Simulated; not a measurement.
# Run report: In2Se3, band-structure calculation (part 2 of 2)

In2Se3 (P6₁, 30 atoms in the cell); DFT PBE, scalar-relativistic, plane waves, PAW, no spin polarisation; cutoff 420 eV, 6×6×2 k-mesh, Gaussian smearing of 0.02 eV. The structure derives from a Materials Project entry.

**What the program printed, continued**
```
  k-point 1: bands = ["-41.2623", "-41.2623", "-41.2623", "-41.2623", "-41.2623", "-41.2623", "-41.2600", "-41.2600", "-41.2600", "-41.2600", ... 87 levels left out ..., "-8.6594", "-8.6509", "-8.6509", "-8.6199", "-8.6199", "-8.5938", "-8.5938", "-8.5314", "-8.5314", "-8.4633", "-8.4633", "-8.4367", "-8.4367", "-8.4363", "-8.4363", "-8.4322", "-8.4322", "-8.4255", "-8.4255", "-8.4181", "-8.4181", "-8.4143", "-8.4143", "-8.3903", "-8.3903", "-8.3894", "-8.3894", "-8.3854", "-8.3854",
      "-8.3849", "-8.3849", "-8.3796", "-8.3796", "-8.3792", "-8.3792", "-8.3737", "-8.3737", "-8.3706", "-8.3706", "-8.3646", "-8.3646", "-8.3342", "-8.3342", "-8.3255", "-8.3255", "-8.3203", "-8.3203", "-8.3031", "-8.3031", "-8.3019", "-8.3019", "-8.2918", "-8.2918", "-7.0876", "-7.0876", "-6.6732", "-6.6732", "-6.1303", "-6.1303", "-5.9198", "-5.9198", "-5.9156", "-5.9156", "-5.9106", "-5.9106", "-5.8283", "-5.8283", "-5.7370", "-5.7370",
      "-5.7330", "-5.7330", "0.2213", "0.2213", "0.2760", "0.2760", "0.3381", "0.3381", "0.7881", "0.7881", "1.4110", "1.4110", "1.7057", "1.7057", "2.0208", "2.0208", "2.2017", "2.2017", "2.5038", "2.5038", "2.5452", "2.5452", "2.7753", "2.7753", "3.2395", "3.2395", "3.2885", "3.2885", "3.3943", "3.3943", "3.8042", "3.8042", "3.8239", "3.8239", "3.8651", "3.8651", "4.3146", "4.3146", "4.5688", "4.5688",
      "4.7265", "4.7265", "4.7311", "4.7311", "5.0129", "5.0129", "5.0430", "5.0430", "5.0976", "5.0976", "5.2340", "5.2340", "5.2787", "5.2787", "5.3744", "5.3744", "6.9597", "6.9597", "7.3475", "7.3475", "7.5500", "7.5500", "8.7652", "8.7652", "8.8453", "8.8453", "8.9758", "8.9758", "9.5121", "9.5121", "9.9903", "9.9903", "10.1397", "10.1397", "10.2882", "10.2882", "10.6473", "10.6473", "10.6931", "10.6931",
      "10.7482", "10.7482", "10.9426", "10.9426", "10.9843", "10.9843", "11.0744", "11.0744", "11.4369", "11.4369", "11.4980", "11.4980", "11.7926", "11.7926", "11.9496", "11.9496", "12.0351", "12.0351", "12.2065", "12.2065", "12.3245", "12.3245", "12.4356", "12.4356", "12.9051", "12.9051", "13.1247", "13.1247", "13.1901", "13.1901", "13.6444", "13.6444", "13.7239", "13.7239", "14.0011", "14.0011", "14.0657", "14.0657", "14.1675", "14.1675",
      "14.2947", "14.2947", "14.3614", "14.3614", "14.4126", "14.4126", "14.5905", "14.5905", "14.7851", "14.7851", "14.7878"]
  k-point 2: bands = ["-41.2623", "-41.2623", "-41.2623", "-41.2623", "-41.2623", "-41.2623", "-41.2600", "-41.2600", "-41.2600", "-41.2600", ... 87 levels left out ..., "-8.6531", "-8.6473", "-8.6352", "-8.6272", "-8.6113", "-8.6018", "-8.5722", "-8.5669", "-8.5006", "-8.4983", "-8.4532", "-8.4503", "-8.4383", "-8.4353", "-8.4322", "-8.4296", "-8.4273", "-8.4249", "-8.4206", "-8.4195", "-8.4169", "-8.4154", "-8.4118", "-8.3937", "-8.3920", "-8.3909", "-8.3892", "-8.3877", "-8.3864",
      "-8.3845", "-8.3819", "-8.3811", "-8.3796", "-8.3785", "-8.3772", "-8.3723", "-8.3719", "-8.3684", "-8.3673", "-8.3670", "-8.3628", "-8.3361", "-8.3303", "-8.3301", "-8.3218", "-8.3213", "-8.3190", "-8.3042", "-8.3039", "-8.3014", "-8.2985", "-8.2981", "-8.2892", "-7.0855", "-6.8720", "-6.8718", "-6.3816", "-6.3682", "-6.0836", "-6.0315", "-6.0157", "-5.9845", "-5.9283", "-5.9138", "-5.8974", "-5.8593", "-5.8099", "-5.7802", "-5.7348",
      "-5.6794", "-5.6518", "0.1536", "0.2111", "0.2623", "0.3073", "0.3988", "0.4222", "0.6607", "0.9852", "0.9902", "1.5061", "1.5731", "1.5914", "2.2264", "2.2465", "2.2705", "2.4087", "2.4410", "2.5620", "2.7130", "2.9635", "3.0041", "3.0884", "3.0998", "3.2082", "3.2216", "3.3575", "3.3782", "3.5500", "3.6724", "3.7340", "3.7506", "3.8786", "4.0095", "4.0811", "4.1576", "4.2994", "4.3605", "4.4000",
      "4.4965", "4.5222", "4.5935", "4.7620", "4.7960", "4.8494", "4.8780", "4.9333", "5.0123", "5.0702", "5.1579", "5.2355", "5.3053", "5.3177", "5.3635", "5.4135", "7.0252", "7.4407", "7.5745", "7.6316", "7.6894", "7.7234", "8.4966", "8.6184", "8.6349", "8.6738", "8.7659", "8.8038", "9.5292", "9.6510", "9.8218", "9.8748", "9.9995", "10.0945", "10.1643", "10.2559", "10.3323", "10.4456", "10.5014", "10.5345",
      "10.6043", "10.6929", "10.7818", "10.8185", "10.9202", "11.0717", "11.1735", "11.2494", "11.3708", "11.3947", "11.4748", "11.5207", "11.5997", "11.6727", "11.7657", "11.8031", "12.0074", "12.1331", "12.1357", "12.2105", "12.2693", "12.3406", "12.3836", "12.4988", "12.6070", "12.7958", "12.9252", "13.0226", "13.0765", "13.1741", "13.5148", "13.7295", "13.7610", "13.9144", "13.9797", "14.0510", "14.0745", "14.0861", "14.1808", "14.2727",
      "14.3208", "14.3762", "14.4452", "14.5824", "14.5998", "14.6954", "14.7576", "14.7724", "14.9255", "15.0345", "15.1407"]
  k-point 15: bands = ["-41.2623", "-41.2623", "-41.2623", "-41.2623", "-41.2623", "-41.2623", "-41.2600", "-41.2600", "-41.2600", "-41.2600", ... 87 levels left out ..., "-8.6572", "-8.6245", "-8.6245", "-8.6043", "-8.6043", "-8.5656", "-8.5656", "-8.5554", "-8.5554", "-8.5160", "-8.5160", "-8.4439", "-8.4439", "-8.4266", "-8.4266", "-8.4218", "-8.4218", "-8.4164", "-8.4164", "-8.4139", "-8.4139", "-8.4093", "-8.4093", "-8.4027", "-8.4027", "-8.3897", "-8.3897", "-8.3884", "-8.3884",
      "-8.3833", "-8.3833", "-8.3782", "-8.3782", "-8.3721", "-8.3721", "-8.3702", "-8.3702", "-8.3696", "-8.3696", "-8.3602", "-8.3602", "-8.3353", "-8.3353", "-8.3221", "-8.3221", "-8.3190", "-8.3190", "-8.3046", "-8.3046", "-8.3035", "-8.3035", "-8.2926", "-8.2926", "-6.6169", "-6.6169", "-6.5210", "-6.5210", "-6.5009", "-6.5009", "-6.1469", "-6.1469", "-6.1424", "-6.1424", "-6.0045", "-6.0045", "-5.8889", "-5.8889", "-5.7133", "-5.7133",
      "-5.5820", "-5.5820", "0.2162", "0.2162", "0.4528", "0.4528", "0.5637", "0.5637", "0.8148", "0.8148", "0.9375", "0.9375", "1.1783", "1.1783", "2.6141", "2.6141", "2.7278", "2.7278", "2.8108", "2.8108", "3.1072", "3.1072", "3.2744", "3.2744", "3.3171", "3.3171", "3.5034", "3.5034", "3.6949", "3.6949", "3.7219", "3.7219", "4.0334", "4.0334", "4.0530", "4.0530", "4.1323", "4.1323", "4.3363", "4.3363",
      "4.3631", "4.3631", "4.4877", "4.4877", "4.5970", "4.5970", "4.6669", "4.6669", "4.8881", "4.8881", "5.1543", "5.1543", "5.1766", "5.1766", "5.2443", "5.2443", "7.4045", "7.4045", "7.7230", "7.7230", "7.7642", "7.7642", "7.9360", "7.9360", "7.9712", "7.9712", "8.0648", "8.0648", "9.1971", "9.1971", "9.3896", "9.3896", "9.4193", "9.4193", "10.0753", "10.0753", "10.0859", "10.0859", "10.2868", "10.2868",
      "10.5963", "10.5963", "10.8394", "10.8394", "11.0125", "11.0125", "11.1403", "11.1403", "11.4204", "11.4204", "11.5380", "11.5380", "11.6642", "11.6642", "11.8790", "11.8790", "11.9749", "11.9749", "12.2633", "12.2633", "12.4723", "12.4723", "12.8528", "12.8528", "13.2657", "13.2657", "13.2843", "13.2843", "13.5210", "13.5210", "13.6960", "13.6960", "13.7129", "13.7129", "14.0967", "14.0967", "14.2016", "14.2016", "14.3299", "14.3299",
      "14.6996", "14.6996", "14.8435", "14.8435", "14.8937", "14.8937", "14.9883", "14.9883", "15.2772", "15.2772", "15.2796"]
--- Löwdin populations: 30 sites ---
  site symbol       q [e]
     0     In     12.5699
     1     In     12.5699
     2     In     12.5752
     3     In     12.5752
     4     In     12.5699
     5     In     12.5699
     6     In     12.5699
     7     In     12.5699
     8     In     12.5752
     9     In     12.5752
    10     In     12.5752
    11     In     12.5752
    12     Se     16.2119
    13     Se     16.2565
    14     Se     16.2414
    15     Se     16.2565
    16     Se     16.2119
    17     Se     16.2414
    18     Se     16.2119
    19     Se     16.2565
    20     Se     16.2119
    21     Se     16.2414
    22     Se     16.2414
    23     Se     16.2414
    24     Se     16.2119
    25     Se     16.2565
    26     Se     16.2414
    27     Se     16.2565
    28     Se     16.2565
    29     Se     16.2119
  spilling = 0.001962 (of n_electrons = 444.000000)
```

**File populations.tsv**
```
# site	symbol	l	j	q
# orbitals = lowdin
# n_electrons = 444.000000
# spilling = 0.001962
0	In	0_5S	-	1.072496
0	In	1_5P	-	1.508227
0	In	2_4D	-	9.989213
1	In	0_5S	-	1.072496
1	In	1_5P	-	1.508227
1	In	2_4D	-	9.989213
2	In	0_5S	-	1.074088
2	In	1_5P	-	1.508875
2	In	2_4D	-	9.992190
3	In	0_5S	-	1.074088
3	In	1_5P	-	1.508875
3	In	2_4D	-	9.992190
4	In	0_5S	-	1.072496
4	In	1_5P	-	1.508227
4	In	2_4D	-	9.989213
5	In	0_5S	-	1.072496
5	In	1_5P	-	1.508227
5	In	2_4D	-	9.989213
6	In	0_5S	-	1.072496
6	In	1_5P	-	1.508227
6	In	2_4D	-	9.989213
7	In	0_5S	-	1.072496
7	In	1_5P	-	1.508227
7	In	2_4D	-	9.989213
8	In	0_5S	-	1.074088
8	In	1_5P	-	1.508875
8	In	2_4D	-	9.992190
9	In	0_5S	-	1.074088
9	In	1_5P	-	1.508875
9	In	2_4D	-	9.992190
10	In	0_5S	-	1.074088
10	In	1_5P	-	1.508875
10	In	2_4D	-	9.992190
11	In	0_5S	-	1.074088
11	In	1_5P	-	1.508875
11	In	2_4D	-	9.992190
12	Se	0_4S	-	1.761377
12	Se	1_4P	-	4.450982
12	Se	2_3D	-	9.999521
13	Se	0_4S	-	1.768902
13	Se	1_4P	-	4.488113
13	Se	2_3D	-	9.999474
14	Se	0_4S	-	1.774510
14	Se	1_4P	-	4.467599
14	Se	2_3D	-	9.999271
15	Se	0_4S	-	1.768902
15	Se	1_4P	-	4.488113
15	Se	2_3D	-	9.999474
16	Se	0_4S	-	1.761377
16	Se	1_4P	-	4.450982
16	Se	2_3D	-	9.999521
17	Se	0_4S	-	1.774510
17	Se	1_4P	-	4.467599
17	Se	2_3D	-	9.999271
18	Se	0_4S	-	1.761377
18	Se	1_4P	-	4.450982
18	Se	2_3D	-	9.999521
19	Se	0_4S	-	1.768902
19	Se	1_4P	-	4.488113
19	Se	2_3D	-	9.999474
20	Se	0_4S	-	1.761377
20	Se	1_4P	-	4.450982
20	Se	2_3D	-	9.999521
21	Se	0_4S	-	1.774510
21	Se	1_4P	-	4.467599
21	Se	2_3D	-	9.999271
22	Se	0_4S	-	1.774510
22	Se	1_4P	-	4.467599
22	Se	2_3D	-	9.999271
23	Se	0_4S	-	1.774510
23	Se	1_4P	-	4.467599
23	Se	2_3D	-	9.999271
24	Se	0_4S	-	1.761377
24	Se	1_4P	-	4.450982
24	Se	2_3D	-	9.999521
25	Se	0_4S	-	1.768902
25	Se	1_4P	-	4.488113
25	Se	2_3D	-	9.999474
26	Se	0_4S	-	1.774510
26	Se	1_4P	-	4.467599
26	Se	2_3D	-	9.999271
27	Se	0_4S	-	1.768902
27	Se	1_4P	-	4.488113
27	Se	2_3D	-	9.999474
28	Se	0_4S	-	1.768902
28	Se	1_4P	-	4.488113
28	Se	2_3D	-	9.999474
29	Se	0_4S	-	1.761377
29	Se	1_4P	-	4.450982
29	Se	2_3D	-	9.999521
```

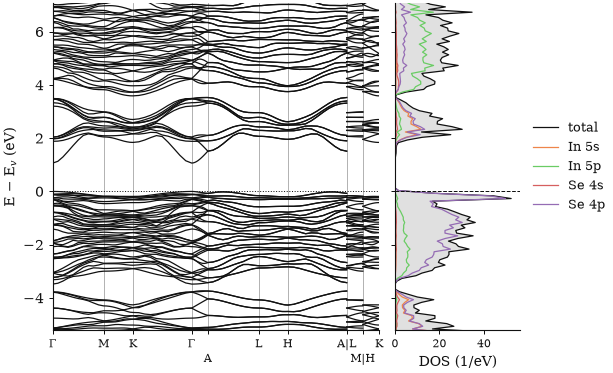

Band structure along Γ–M–K–Γ–A–L–H–A|L–M|H–K and density of states (projected on Löwdin-orthogonalised atomic shells), with energies from the valence-band top. There is a gap of 1.07 eV on this path, direct, at Γ.

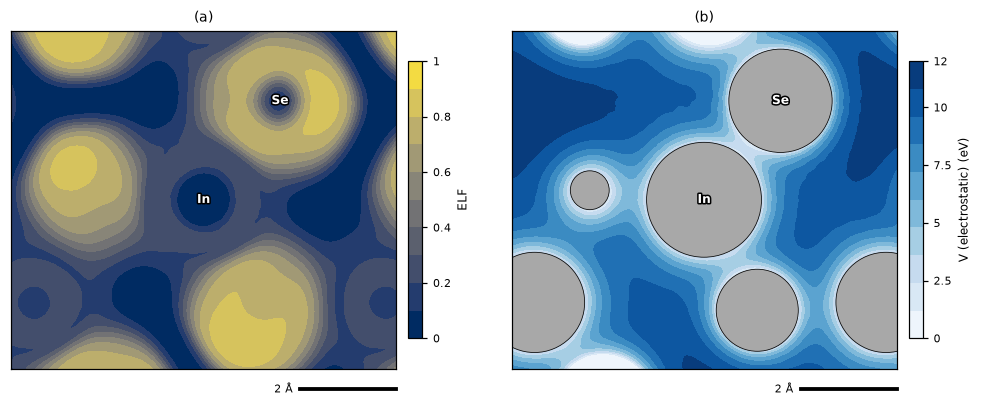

(a) electron localisation function; (b) electrostatic potential (local pseudopotential plus Hartree) felt by an electron on the (001) plane of the conventional cell. Grey discs, where drawn, cover atomic cores. The section cuts through In and Se sites. In–Se (2.62 Å): the ELF is about 0.50 at the midpoint. In–Se (2.62 Å): the ELF is about 0.50 at the midpoint. Outside the cores the potential energy rises away from the atoms and is highest about 2.2 Å from the nearest atoms; outside the discs it spans about 11 eV, and its zero is arbitrary. Core electrons are frozen (PAW), so the fields are smoothed inside the atomic spheres.

**Summary**

| quantity | value |
| --- | --- |
| outcome | converged |
| space group (tolerance 0.01 Å) | P6₁ (169) |
| electrons treated | 444 |
| free energy | −165633.5086 eV |
| Fermi energy | 5.980 eV |
| gap on the k-point mesh | 1.07 eV |
| gap on the band path | 1.07 eV |
| pressure | 0.00 GPa |
| largest force (length of the vector) | 0.003 eV/Å |
| wall time | 18 min (CPU time 2.3 h) |
| peak memory | 16 GiB |

Hardware: 8 threads of Intel Xeon at 2.5 GHz (Skylake/Cascade Lake). The host was shared with other jobs. The program was a development build.
